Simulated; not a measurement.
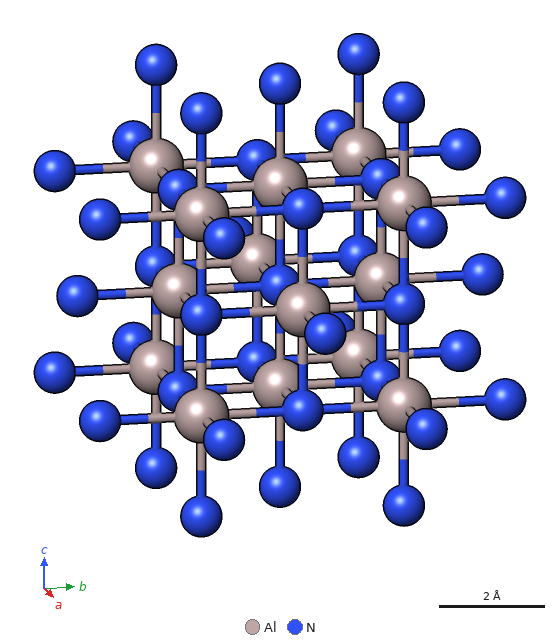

This is solid AlN (set up in Fm-3m). The picture is a ball-and-stick view of the conventional cell (4 times the calculation's cell), seen slightly off an axis. Lengths and directions refer to the drawn axes.

These are results of DFT, LDA, PAW with the program's default frozen-core files, scalar-relativistic, not measurements. (plane-wave cutoff 420 eV; k-point mesh 10 × 10 × 10; occupations fermi dirac; smearing width 0.02 eV; no spin polarisation)

Change: The cell is strained by −3.0 % along c and none across it (volume −3.0 %), the atoms keeping their fractional coordinates. No relaxation follows.

What is the effect?

Near-neighbour distances before and after: Al–N 1.978 → 1.919 to 1.978 Å. The space group (tolerance 0.01 Å) goes from Fm-3m (No. 225) to I4/mmm (No. 139). The energy rises by 32.2 meV per atom. The pressure goes from 12.4 to 23.5 GPa. The principal stresses (compression positive) are 33.2 GPa along c and 18.7 GPa across it. All forces vanish by symmetry. The gap on the k-mesh: 5.07 eV before, 4.73 eV after.

Drawn alike, the variant:

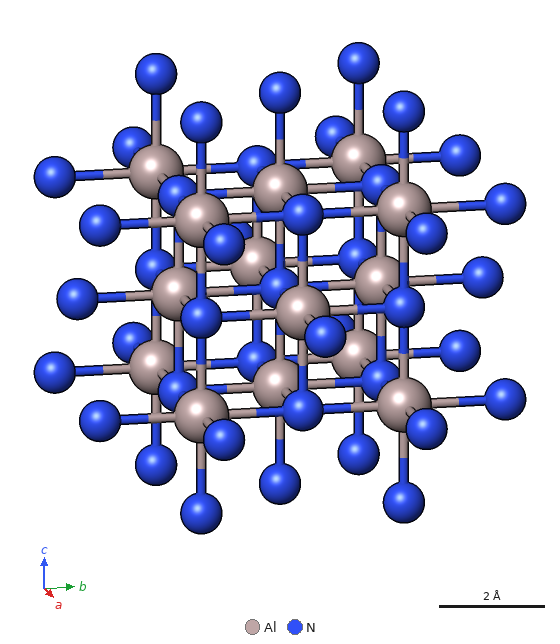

Of two timed runs behind this (inputs of 2 atoms), the shorter needed 2.1 s of wall time and the longer 13 s, on one thread of Arm Neoverse V1. Launch command: `dft run input.yaml --threads 1 --pin off --max-ram 3072MiB --backend cpu --events-out ev --progress --plain --runs-dir out`. The hosts were shared, so the times are rough. The program was a development build.
